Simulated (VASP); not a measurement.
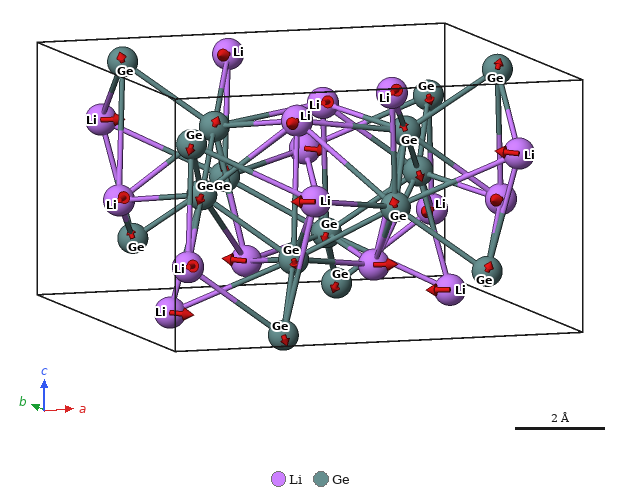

This is a relaxation of crystalline LiGe (set up in I4_1/a). The starting structure is drawn; red arrows show the displacements (the part carried along by the change of the cell is left out), 10 times their true length.

A ball-and-stick model of the conventional cell (2 times the calculation's cell), seen slightly off an axis. Lengths and directions refer to the drawn axes.

The run lets cell and atoms move.

Method: Kohn-Sham DFT of a periodic cell, PBE, VASP PAW PBE potentials, recommended (VASP).

Input
```
  ALGO = Normal
  EDIFF = 1E-6
  EDIFFG = -0.01
  ENCUT = 520
  GGA = PE
  IBRION = 2
  ISIF = 3
  ISMEAR = 0
  KPAR = 4
  LASPH = T
  LCHARG = F
  LREAL = F
  LWAVE = F
  NELM = 120
  NSW = 90
  PREC = Accurate
  SIGMA = 0.1
```

Run as
```bash
cat potpaw_PBE.64/Li_sv/POTCAR potpaw_PBE.64/Ge_d/POTCAR > POTCAR
mpirun -np 4 vasp_std > vasp.out
```

Atoms of which element are displaced furthest, and by how much?

Answer. Lithium: up to 0.059 Å, against 0.028 Å for germanium.

What happened in the run?

Answer. The largest moves relative to the cell, 0.059 Å, are those of Li atoms. Largest moves by element: Li 0.059 Å, Ge 0.028 Å. Cell: a = b 9.764 → 9.852 Å (+0.9 %), c 5.784 → 5.757 Å (−0.5 %). Volume +1.3 %. Near-neighbour distances that change, for instance: Ge–Li 2.715 → 2.769 Å, Ge–Li 2.805 → 2.757 Å, Ge–Li 3.090 → 3.054 Å, Ge–Li 2.644 → 2.677 Å. The space group stays I4_1/a (No. 88). The energy falls by 3.4 meV per atom in 12 geometry steps. The largest force component goes from 0.099 to 0.0074 eV/Å. The pressure goes from 0.87 to 0.00 GPa. It ran on 4 threads of Intel(R) Xeon(R) Platinum 8259CL CPU @ 2.50GHz (Skylake/Cascade Lake), on a shared host.

Time and hardware: the PBE cell relaxation behind this (16 atoms in its input) took 45 min of wall time on 4 MPI ranks of Intel Xeon Platinum 8259CL (Skylake/Cascade Lake). The machine was shared, so the time is rough.
